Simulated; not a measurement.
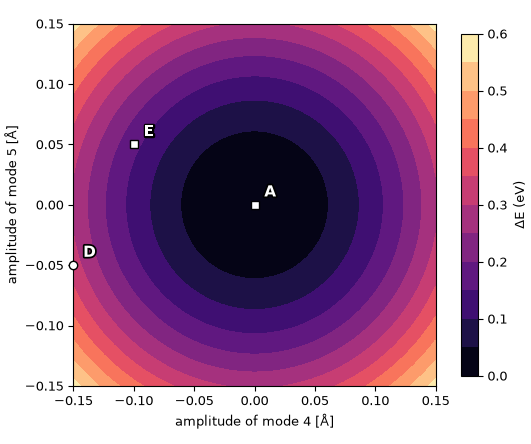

TaN (P6_3/mmc, No. 194; 4 atoms in the cell). The energy is mapped over two normal modes frozen in (zone-centre modes of the 4-atom cell of this scan). Coordinates scanned: (1) amplitude of mode 4 (142 cm⁻¹), largest displacement; (2) amplitude of mode 5 (142 cm⁻¹), largest displacement. Nothing is relaxed (the cell and all other modes fixed). Grid: 7 × 7 points; 16 points were computed and 33 follow by symmetry. Points are written as (first, second). All energies are given in eV per cell relative to the lowest grid point. These are results of DFT PBE, scalar-relativistic, plane waves, PAW, not measurements. Settings: cutoff 520 eV, k-mesh 15×15×8 in the order of the run's cell vectors, gaussian smearing 0.15 eV, no spin polarisation.

Drawn: filled contours, lettered points. Between grid points the surface is interpolated.

> Is A the lowest point of the computed grid?

Yes. A, at (0.00 Å, 0.00 Å), has the lowest energy of the grid.

> What kind of point is each of A, E: minimum, saddle, maximum or slope?

A: minimum; E: on a slope. (In these two coordinates alone; a stationary point may lie a little off the grid point.)

PAW datasets: the set soft_1.

The run behind this (4 atoms in its input) took 12 min of wall time on 2 threads of Arm Neoverse N1. Launch command: `dft run input.yaml --threads 2 --pin off --max-ram 4096MiB --backend cpu --events-out ev --progress --plain --runs-dir out`. The host was shared with other jobs. The program was a development build.
